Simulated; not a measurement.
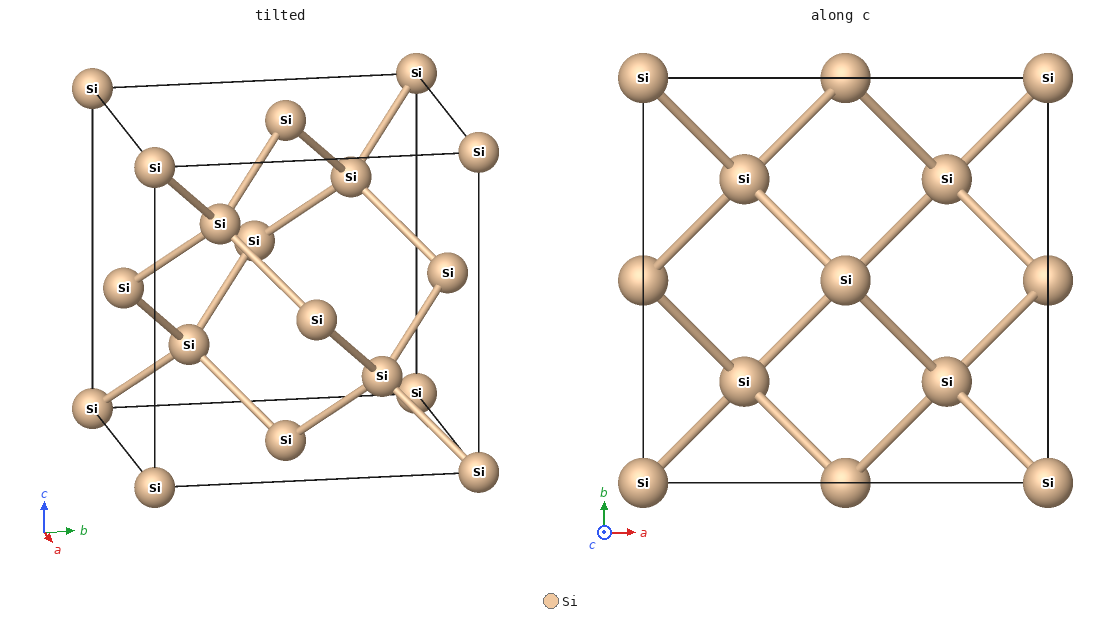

Ball-and-stick drawing of the structure, looking slightly off an axis and along the c axis. The edges of the conventional unit cell are marked.

Si, diamond, space group Fd-3m (No. 227), a = 5.444 Å, b = 5.444 Å, c = 5.444 Å, α = 90.00°, β = 90.00°, γ = 90.00°. It goes back to a structure listed in the Materials Project. Earlier steps of the study may have refined or changed the cell and positions. It went into a calculation with the program.

This one geometry was computed with an electronic-structure code (DFT, plane waves, PAW) at six levels of theory: r2SCAN, r2SCANh, PBE, Hartree-Fock, PBE0 and HSE06. It was relaxed beforehand with r2SCAN.

**Which level gives the highest pressure at this volume, and what does that say about its equilibrium volume?**

Highest: Hartree-Fock (3.8 GPa), which points to the largest equilibrium volume. Lowest, with the smallest volume: r2SCAN (0.0 GPa), r2SCANh (-0.4 GPa), PBE0 (-0.4 GPa) and HSE06 (-0.2 GPa). Levels within 0.5 GPa of each other can't be told apart.

**How does the band gap change with the level of theory?**

PBE: a gap of 0.59 eV, indirect; r2SCAN: a gap of 0.77 eV, indirect; HSE06: a gap of 1.14 eV, indirect; r2SCANh: a gap of 1.20 eV, indirect; PBE0: a gap of 1.80 eV, indirect; Hartree-Fock: a gap of 6.38 eV, indirect.

**Collect the results in a table.**

| level | cutoff (eV) | k-mesh of the run's cell | gap (eV) | pressure (GPa) |
| --- | --- | --- | --- | --- |
| r2SCAN | 500 | 8×8×8 | 0.77 | 0.0 |
| r2SCANh | 500 | 6×6×6 | 1.20 | -0.4 |
| PBE | 420 | 8×8×8 | 0.59 | 1.3 |
| Hartree-Fock | 420 | 6×6×6 | 6.38 | 3.8 |
| PBE0 | 420 | 6×6×6 | 1.80 | -0.4 |
| HSE06 | 420 | 6×6×6 | 1.14 | -0.2 |

Gaps are taken on the k-mesh, the band path or extra points of each run.

Timing: 6 timed runs behind this (inputs of 2 atoms) took 1.5 to 70 s of wall time each (median 44 s), on 2 threads of Arm Neoverse N1. Of these: PBE band structure, 1.5 s; r2SCAN single point, 2.5 s; PBE0 single point, 44 s; HSE06 single point, 44 s; r2SCANh single point, 70 s. Launch command: `dft run input.yaml --threads 2 --pin off --max-ram 2211MiB --backend cpu --events-out ev --progress --plain --runs-dir out`. The times give a sense of scale, and aren't a controlled comparison. The hosts were shared, and the program was a development build.
